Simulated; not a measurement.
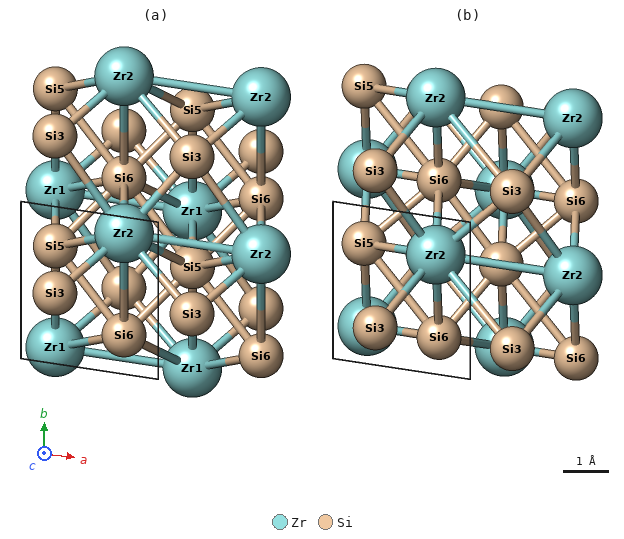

The structure of crystalline ZrSi₂ (set up in P1) before (left) and after (right) a relaxation, at one scale.

The picture is a ball-and-stick view of the cell of the calculation, reduced to other axes, repeated 2 × 2 × 1 with one cell outlined, seen along the c axis. Lengths and directions refer to the drawn axes.

Case: cell sheared at random, sigma 0.1, atoms nudged by 0.01 Å; relaxed back.

Level of theory: DFT PBEsol, scalar-relativistic, plane waves, PAW.

Input file:
```yaml
crystal:
  lattice:
    - [2.1655278345, -8.6465372003, -0.3717294801]
    - [1.3987590134, 8.4531190918, 0.1331133813]
    - [-0.2374800585, 0.1267407617, 3.1301118824]
  atoms:
    - { symbol: Zr, position: [0.894324872, 0.102137866, 0.7501618415] }
    - { symbol: Zr, position: [0.1034699299, 0.89276336, 0.2485958349] }
    - { symbol: Si, position: [0.5508823585, 0.444364936, 0.752880041] }
    - { symbol: Si, position: [0.4507682294, 0.5579159243, 0.2499247027] }
    - { symbol: Si, position: [0.250244368, 0.7522099357, 0.7493702365] }
    - { symbol: Si, position: [0.7503102421, 0.2506079781, 0.2490673435] }
basis:
  ecutwfc: 420
kpoints:
  mp_grid: { grid: [10, 10, 10] }
hamiltonian:
  xc: pbesol
scf:
  occupations: { method: gaussian, width: 0.15 }
output:
  forces: true
  stress: true
  eigenvalues: true
  write_density: true
  write_potential: true
  elf: true
  volumetric_format: npy
relax:
  adjacent_minimum: "off"
  f_tol: 0.01
  max_steps: 80
```

Command:
```bash
dft run input.yaml --threads 2 --pin off --max-ram 5120MiB --backend cpu --events-out ev --progress --plain --runs-dir out
```

Q: What changed between the two?

A: The largest moves, 0.90 Å, are those of Si3 and Si4. Si4 goes roughly along [−1 3 −1]. By element the largest moves are Si 0.90 Å, Zr 0.58 Å. The lattice vectors keep their values. Some distances before and after: Si3–Si4 4.325 → 2.586 Å, Si3–Si4 (another image) 4.029 → 2.786 Å, Zr1–Si4 2.574 → 3.215 Å, Zr2–Si3 2.587 → 3.215 Å. Bond angles that change, for instance: Zr1–Si4–Si3 130.2° → 90.5°, Zr1–Si4–Zr2 85.5° → 124.1°, Zr1–Si3–Zr2 86.0° → 124.1°. Within 0.06 Å the space group is P-1 at the start and P-1 at the end; at a tighter tolerance it can be lower. After 9 accepted moves (11 points after the start) the energy has fallen by 307 meV per atom. The largest force component goes from 2.4 to 0.0055 eV/Å. The line search rejected the trial step at point 8 of the run, counted from 0. 1 step only repeated the SCF at the same geometry.

The PBEsol relaxation behind this (6 atoms in its input) took 6.5 min (wall time) on 2 threads of Intel Xeon 6975P-C (Granite Rapids), with a peak memory of 1.3 GiB. The host was shared, so the time is rough. The program was a development build.
